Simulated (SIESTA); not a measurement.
# CdTe: 7 runs along one coordinate

System: CdTe (4 atoms in the cell).
Method: Kohn-Sham DFT of a periodic cell, PBEsol, PseudoDojo 0.4 standard, converted to PSML, no spin polarisation (SIESTA 5.4.2).

The 7 runs differ only in the geometry, by an even scaling of the cell at fixed fractional positions. The structure derives from a Materials Project entry.

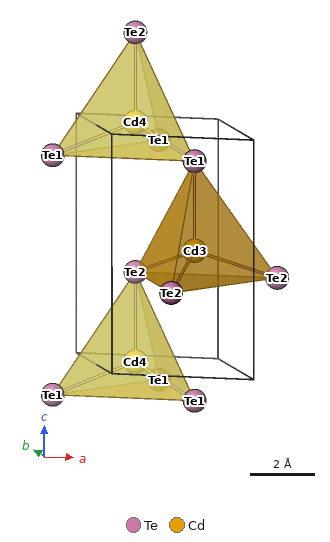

Figure 1. The structure of run 4 (polyhedral view of the cell of the calculation, seen slightly off an axis; polyhedra are completed across the faces of the cell; atoms are numbered from 1 in the order of the input). An atom can appear more than once, as a periodic image.

**Input of run 4**
```
SystemName                      CdTe
SystemLabel                     CdTe
NumberOfSpecies                 2
NumberOfAtoms                   4
%block ChemicalSpeciesLabel
  1  52 Te
  2  48 Cd
%endblock ChemicalSpeciesLabel

LatticeConstant                 1.0 Ang
%block LatticeVectors
     4.6332671542     0.0000000000     0.0000000000
    -2.3166335771     4.0125270580     0.0000000000
     0.0000000000     0.0000000000     7.6024321800
%endblock LatticeVectors
AtomicCoordinatesFormat         Fractional
%block AtomicCoordinatesAndAtomicSpecies
     0.6666666667     0.3333333333     0.8746354400  1  Te
     0.3333333333     0.6666666667     0.3746354400  1  Te
     0.6666666667     0.3333333333     0.5003645600  2  Cd
     0.3333333333     0.6666666667     0.0003645600  2  Cd
%endblock AtomicCoordinatesAndAtomicSpecies

%block kgrid.MonkhorstPack
    7   0   0  0.0
    0   7   0  0.0
    0   0   4  0.0
%endblock kgrid.MonkhorstPack
XC.Functional                   GGA
XC.Authors                      PBEsol
PAO.BasisSize                   DZP
PAO.EnergyShift                 0.003 Ry
Mesh.Cutoff                     800 Ry
OccupationFunction              FD
ElectronicTemperature           0.05 eV
MaxSCFIterations                120
SCF.MustConverge                false
SCF.Mixer.Method                Pulay
SCF.Mixer.Weight                0.25
SCF.Mixer.History               8
SCF.DM.Tolerance                5.0e-05
SCF.H.Tolerance                 1.0e-03 eV
WriteForces                     true
Charge.Mulliken                 end
Charge.Hirshfeld                end
Charge.Voronoi                  end
SaveRho                         true
SaveElectrostaticPotential      true
%block PAO.Basis
  Te 4
  n=5 0 2
    5.613 0.000
  n=5 1 2
    7.253 0.000
  n=4 2 2
    3.260 0.000
  n=5 2 1
    7.253
  Cd 5
  n=4 0 2
    2.625 0.000
  n=5 0 2
    7.504 0.000
  n=4 1 2
    2.973 0.000
  n=5 1 1
    7.504
  n=4 2 2
    4.584 0.000
%endblock PAO.Basis
```

Command:
```bash
siesta < CdTe.fdf > CdTe.out 2>&1
```

Run 6 has the same physical settings and fractional positions; its lattice vectors (Å) are:
```
   4.694238    0.000000    0.000000
  -2.347119    4.065330    0.000000
   0.000000    0.000000    7.702476
```

**Results, with one run withheld**

| run | volume per atom (Å³) | free energy per atom, from the lowest run given (meV) | pressure (GPa) | gap on the mesh (eV) |
| --- | --- | --- | --- | --- |
| 1 | 33.214 | 2.38 | 1.05 | 1.04 |
| 2 | 33.921 | 0.00 | 0.05 | 0.96 |
| 3 | 34.628 | 1.90 | −0.86 | 0.88 |
| 4 | 35.334 | 7.41 | −1.61 | 0.80 |
| 5 | 36.041 | 15.95 | −2.26 | 0.73 |
| 6 | 36.748 | ? | ? | ? |
| 7 | 37.454 | 41.19 | −3.41 | 0.59 |

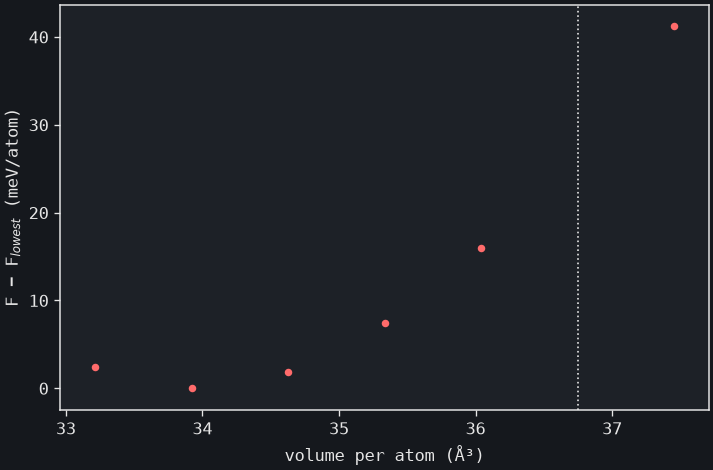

Figure 2. Free energy per atom of the runs given; the dotted line marks run 6.

Fit the runs given and predict run 6.

A cubic polynomial in V^(−2/3) (the Birch–Murnaghan form), fitted to the 6 runs given, misses them by at most 0.05 meV per atom. With x = V^(−2/3) − 0.09336 Å⁻², it reads F = 4.7979 − 4661.1 x + 1.1225e+06 x² + 9.4592e+06 x³ (meV per atom). At run 6 it gives 27.40 meV per atom, and the run itself gives 27.29. The slope of the fit gives a pressure −dF/dV of −2.87 GPa there, and the run prints −2.87 GPa. The fit has its minimum at 33.946 Å³ per atom, where V d²F/dV² gives 45 GPa. Cell shape and fractional positions are held, so this is the stiffness under even scaling; the relaxed bulk modulus wasn't computed. The gap on the mesh goes, without turning, from 1.04 eV in run 1 to 0.59 eV in run 7; run 6 has 0.66 eV. These are gaps of this functional on this mesh, which can miss the band edges; they aren't the measured gap.

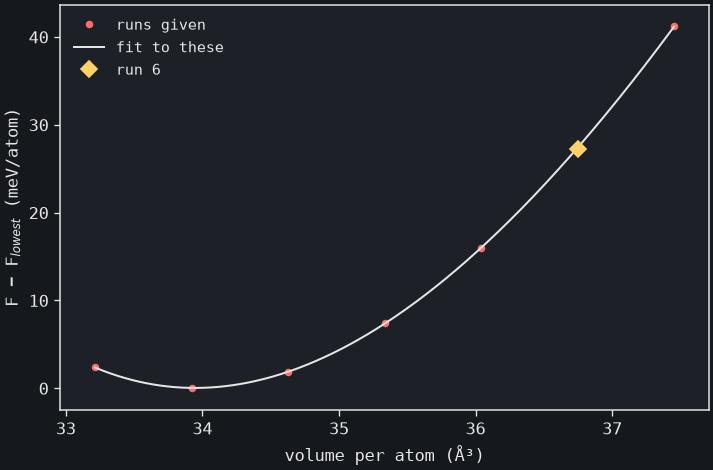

Figure 3. The fit and the withheld run.

**Some lines of the output (run 6)**
```
[...]
outcell: Cell volume (Ang**3)        :    146.9912
stepf: Fermi-Dirac step function
siesta: Etot    =    -15228.968594
siesta: FreeEng =    -15228.968594
        iscf     Eharris(eV)        E_KS(eV)     FreeEng(eV)     dDmax    Ef(eV) dHmax(eV)
siesta: E_KS(eV) =           -15231.7712
siesta: E_KS - E_eggbox =    -15231.7712
siesta: Etot    =    -15231.771194
siesta: FreeEng =    -15231.771215
siesta:         Fermi =      -4.284977
siesta: Cell volume =        146.991158 Ang**3
    Orbital volume contribution        =           3.565199 eV
```

Notes: Points of doubt noted for this run: mulliken charges of long orbitals. With a small basis of atomic orbitals these values can differ much from converged plane-wave results.

Time and hardware: 7 timed runs behind this (PBEsol single point; inputs of 4 atoms) took 45 to 57 s of wall time each (median 53 s), on one thread of Intel Xeon 6975P-C (Granite Rapids). Launch command of the longest: `siesta CdTe.fdf > CdTe.out 2>&1`. The hosts were shared with other jobs, which can slow a run.
